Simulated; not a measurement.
# TiPd (P4/mmm): equation of state

Aim: energy against volume of TiPd in PBEsol, for its equilibrium volume and stiffness.

All numbers are computed with an electronic-structure code; they aren't measurements. Logs are shortened: lines on timing, memory, paths and dates and some standing lists are left out, and cuts for length are marked.

### 1 The structure

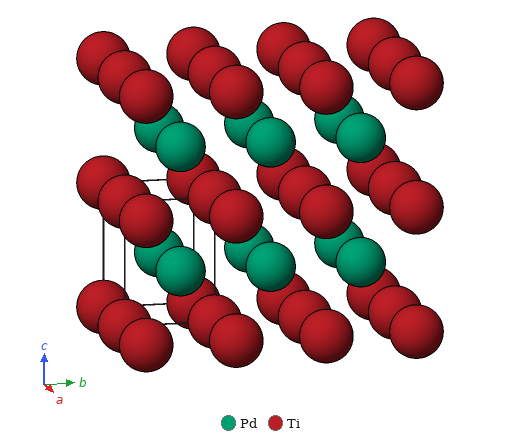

The structure, seen slightly off an axis (palladium teal, titanium red).

The cell comes from a database or a generator and needn't be the stable form of this composition.

### 2 Equation of state, PBEsol

Potentials or basis: all-electron LAPW, scalar-relativistic.

This step only gathers the single runs of the series.

Results:

| Property | Result |
| --- | --- |
| Equilibrium volume | 14.95 Å³/atom |
| Bulk modulus at fixed shape and positions | 176 GPa |
| Pressure derivative of the bulk modulus | 4.6 |

Energy against volume, from the lowest point:
```
volume (Å³/atom)  energy (meV/atom)
          14.395              12.03
          14.701               2.23
          15.007               0.00
          15.313               4.52
          15.620              15.06
          15.926              30.98
          16.232              51.69
```

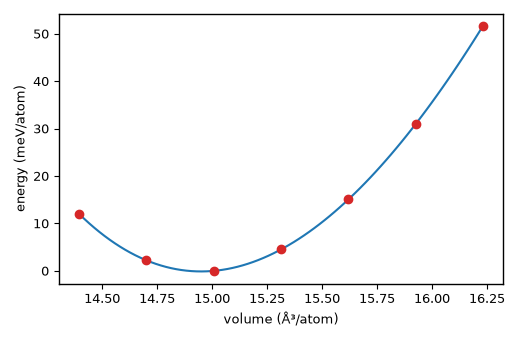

Energy against volume with the fitted curve.

Caveat: the cell was scaled at fixed shape and fractional positions, which overstates the stiffness of a crystal with free parameters, most of all of layers and chains.

The PBEsol equation of state behind this (2 atoms in its input) took 2.4 min (wall time) on one thread of Arm Neoverse V2. The host was shared, and the program was a development build.
